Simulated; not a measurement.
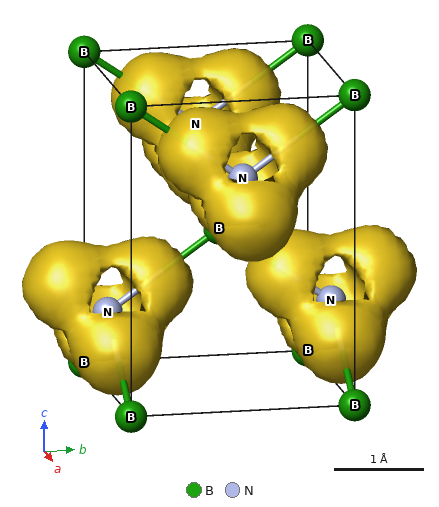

Figure 1: BN. Isosurface of the electron localisation function at 0.75 (yellow), seen slightly off an axis. Core shells and regions of very low density are left out. Sticks mark near contacts.

Space group I-4m2; changed on purpose from its base cell (equal xx and yy strain of +1 %, PAW files); computed pressure about −18 GPa in this cell.

Method: DFT, LDA, PAW with the program's default frozen-core files, scalar-relativistic.

Core electrons are frozen (PAW), and the valence fields are smoothed inside the atomic spheres.

```yaml
crystal:
  lattice:
    - [1.82557, -1.82557, 0.00000]
    - [1.82557, 1.82557, 0.00000]
    - [0.00000, 0.00000, 3.61500]
  atoms:
    - { symbol: B, position: [0.00000, 0.00000, 0.00000] }
    - { symbol: B, position: [0.50000, 0.50000, 0.50000] }
    - { symbol: N, position: [0.50000, 0.00000, 0.25000] }
    - { symbol: N, position: [0.00000, 0.50000, 0.75000] }
```

Q: Describe the localisation domains.

A: At this value the surface marks out two regions on N in which the atom's valence shell and bonds are merged, counted in one cell of 4 atoms. Regions shared between cells count once.

Values along some short contacts:
B–N (1.58 Å): the ELF peaks at about 0.95 between the atoms; a polar covalent bond.

Q: Metal or insulator at this level of theory?

A: It is gapped, with a Kohn–Sham gap of 4.3 eV on the k-point mesh, an upper bound to the gap of this method.

Time and hardware: the run behind this (2 atoms in its input) took 3 s (wall time) on one thread of Intel Xeon Platinum 8488C (Sapphire Rapids), with a peak memory of 0.35 GiB. Command: `dft run input.yaml --threads 1 --pin off --max-ram 3072MiB --backend cpu --events-out ev --progress --plain --runs-dir out`. The host was shared, and the program was a development build.
